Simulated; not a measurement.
Cell and atoms:

```yaml
crystal:
  lattice:
    - [2.89308, 0.00000, 0.00000]
    - [0.00000, 2.89308, 0.00000]
    - [0.00000, 0.00000, 2.89308]
  atoms:
    - { symbol: Al, position: [0.00000, 0.00000, 0.00000] }
    - { symbol: Ni, position: [0.50000, 0.50000, 0.50000] }
```

> Summarise the structure in words.

Composition: AlNi. The atoms follow space group Pm-3m (No. 221); the Bravais lattice is primitive cubic. It belongs to the family called caesium chloride (CsCl, B2) type. Counting shared atoms by their share gives 1 Al, 1 Ni, or 2 atoms. Al is linked to eight Ni in a cubic arrangement at 2.51 Å. Around each Ni lie eight Al in a cubic arrangement at 2.51 Å. The bonds build a three-dimensional framework.

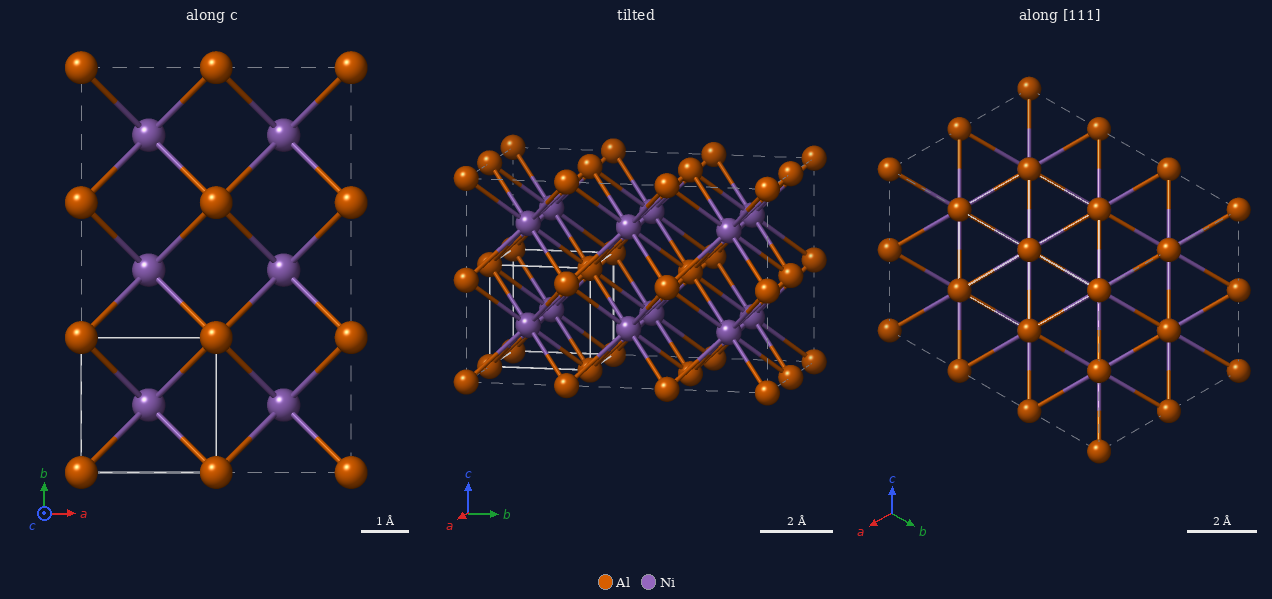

The figure gives a ball-and-stick picture of the atoms, viewed along the c axis, slightly off an axis and along [111]. The structure is repeated 2×3×2 times; solid lines mark one conventional unit cell. Colours: aluminium orange, nickel purple.

Starting structure: a structure as deposited in the Crystallography Open Database. The final geometry of a relaxation with DFT PBE, scalar-relativistic, plane waves, PAW is shown.

Cost: a run of the PBE cell relaxation behind this (2 atoms in its input) took 9.8 s of wall time on one thread of Intel Xeon Platinum 8375C (Ice Lake). The command was `dft run input.yaml --threads 1 --pin off --max-ram 2560MiB --backend cpu --events-out ev --progress --plain --runs-dir out`. The host was shared, so the time is rough. The program was a development build.
